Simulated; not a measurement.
Geometry optimisation.

Program: an electronic-structure code.

```
crystal:
  lattice:
    - [0.0, 3.205, 3.205]
    - [3.205, 0.0, 3.205]
    - [3.205, 3.205, 0.0]
  atoms:
    - { symbol: Cd, position: [0.0, 0.0, 0.0] }
    - { symbol: Te, position: [0.25, 0.25, 0.25] }
basis:
  ecutwfc: 420
kpoints:
  mp_grid: { grid: [8, 8, 8] }
hamiltonian:
  xc: pbesol
scf:
  occupations: { method: gaussian, width: 0.02 }
output:
  forces: true
  stress: true
  eigenvalues: true
  write_density: true
  write_potential: true
  elf: true
  volumetric_format: npy
relax:
  adjacent_minimum: "off"
  f_tol: 0.005
  max_steps: 80
  cell: { stress_tol: 0.05 }
```

Launched with:
```bash
dft run input.yaml --threads 2 --pin off --max-ram 5120MiB --backend cpu --events-out ev --progress --plain --runs-dir out
```

> How does the optimisation go?

The optimisation met its thresholds at geometry 4, counting the start as the first. The energy fell by about 6 meV/atom from the first step to the last. All forces vanish by symmetry, so only the cell moves. The volume grows from 32.9 to 34.2 Å³ per atom (+4 %), overshooting to 34.9 at step 2.

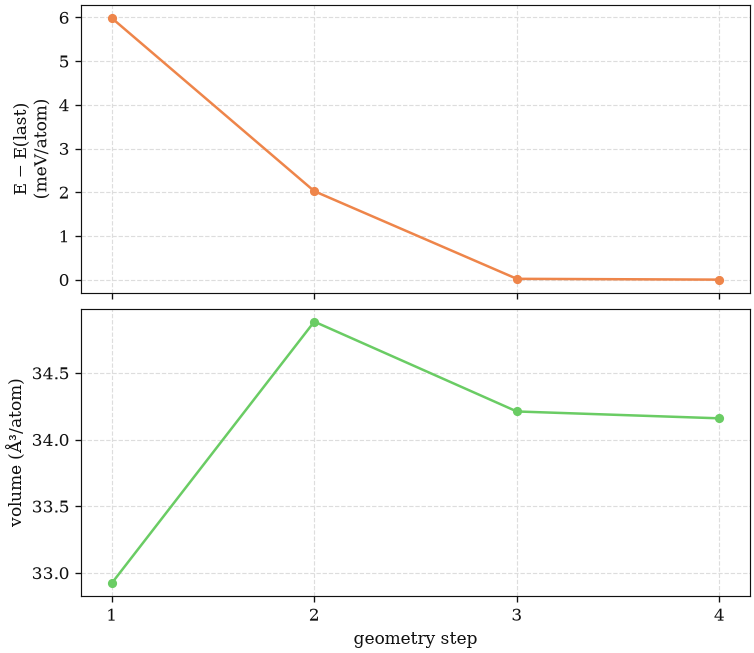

History of the run, step by step. Atoms and cell relax. A closing SCF on a freshly chosen basis isn't drawn.

Run time: a run of the PBEsol cell relaxation behind this (2 atoms in its input) needed 10 s of wall time on 2 threads of Arm Neoverse V2, with a peak memory of 0.38 GiB. The host was shared with other jobs. The program was a development build.
